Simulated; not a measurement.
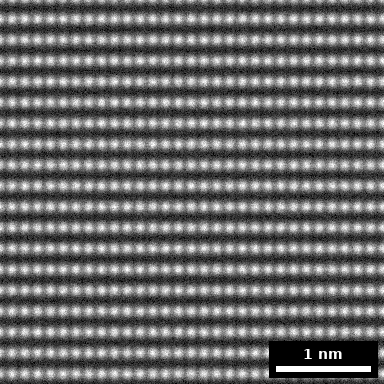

An image along [210] of one of the structures below (computed or model cells, partly hypothetical, each in its standard cell). Simulated as the projected potential of neutral atoms (B = 0.8 Å²) blurred by a 0.62 Å probe, the thin-sample limit of integrated differential phase contrast. The display is stretched by a gamma of 0.65; percentages refer to the linear signal. Shot noise was added.

A. Rh
Space group P6/mmm (No. 191). a = 4.300 Å, b = 4.300 Å, c = 2.639 Å, α = 90.00°, β = 90.00°, γ = 120.00°
```csv
atom,site,symmetry,x,y,z
Rh,1a,6/mmm,0.0000,0.0000,0.0000
Rh,2d,-6m2,0.3333,0.6667,0.5000
```

B. Mo
Space group Im-3m (No. 229). a = 3.132 Å, b = 3.132 Å, c = 3.132 Å, α = 90.00°, β = 90.00°, γ = 90.00°
```json
{"atom": "Mo", "site": "2a", "symmetry": "m-3m", "x": "0.0000", "y": "0.0000", "z": "0.0000"}
```

C. Rh
Space group P6_3/mmc (No. 194). a = 2.730 Å, b = 2.730 Å, c = 8.901 Å, α = 90.00°, β = 90.00°, γ = 120.00°
```tsv
atom	site	symmetry	x	y	z
Rh	2a	-3m.	0.0000	0.0000	0.0000
Rh	2c	-6m2	0.3333	0.6667	0.2500
```

D. Rh
Space group Pm-3m (No. 221). a = 2.501 Å, b = 2.501 Å, c = 2.501 Å, α = 90.00°, β = 90.00°, γ = 90.00°
| atom | site | symmetry | x | y | z |
| --- | --- | --- | --- | --- | --- |
| Rh | 1a | m-3m | 0.0000 | 0.0000 | 0.0000 |

> Which structure was imaged?

C, Rh. Along [210] the projected cells are A 2.15 × 2.64 Å, 90°; B 1.40 × 1.72 Å, 114°; C 1.36 × 2.23 Å, 90°; D 1.12 × 2.50 Å, 90°. The image repeats as C does.

Structure C: the geometry given to an electronic-structure calculation, possibly off equilibrium; the starting structure was generated, so it need not be a known form of this composition.

Cost: 4 timed runs behind this took 0.97 to 58 s of wall time each, on 2 to 4 threads of Arm Neoverse V1 or Arm Neoverse V2 (where recorded). Launch command of the longest: `dft run input.yaml --threads 2 --pin off --max-ram 6144MiB --backend cpu --events-out ev --progress --plain --runs-dir out`. Some hosts were shared with other jobs. The program was a development build.
